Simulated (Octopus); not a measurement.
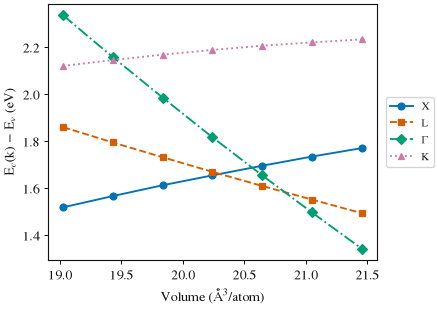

Lowest conduction level at each named k point, counted from the valence-band top at Γ.

System: zincblende GaP, space group F-43m (No. 216), 2 atoms in the primitive cell. The cell is scaled uniformly. Octopus; PBE, pseudodojo_pbe (PseudoDojo 0.5, PBE), no spin polarisation, no spin-orbit coupling, 8×8×8 k mesh, Fermi-Dirac smearing of 0.05 eV.

Q: How does each level move from 19.03 Å³/atom to 21.45 Å³/atom?

A: X rises by 0.25 eV, L falls by 0.37 eV, Γ falls by 1.00 eV and K rises by 0.11 eV.

Q: What are the deformation potentials dE/d ln V?

A: Straight lines against ln V have slopes of +2.1 eV at X, −3.0 eV at L, −8.3 eV at Γ and +0.9 eV at K.

Q: Does the lowest of these conduction levels change place?

A: Going by straight lines between the points, the lowest is the one at X up to about 20.30 Å³/atom, the one at L up to about 20.82 Å³/atom and the one at Γ beyond. With the valence top at Γ, the lowest of these transitions turns from indirect to direct near 20.82 Å³/atom.

The values:
| volume | X (eV) | L (eV) | Γ (eV) | K (eV) |
| --- | --- | --- | --- | --- |
| 19.03 Å³/atom | 1.52 | 1.86 | 2.34 | 2.12 |
| 19.43 Å³/atom | 1.57 | 1.79 | 2.16 | 2.15 |
| 19.84 Å³/atom | 1.61 | 1.73 | 1.99 | 2.17 |
| 20.24 Å³/atom | 1.66 | 1.67 | 1.82 | 2.19 |
| 20.65 Å³/atom | 1.70 | 1.61 | 1.66 | 2.21 |
| 21.05 Å³/atom | 1.73 | 1.55 | 1.50 | 2.22 |
| 21.45 Å³/atom | 1.77 | 1.49 | 1.34 | 2.23 |

Measured GaP has its conduction bottom near X; the order of its valleys hangs on the functional and the volume. LDA, GGA and most meta-GGA functionals understate gaps.

Wall times with 2 atoms in the input: PBE equation of state (6 runs), 2.6 to 3 min each on one thread of Intel Xeon 6975P-C (Granite Rapids); PBE single point, 3.6 min on one thread of Arm Neoverse V1. Launch command: `OMP_NUM_THREADS=1 octopus > out.log`. This isn't a like-for-like benchmark. The hosts were shared with other jobs, which can slow a run.
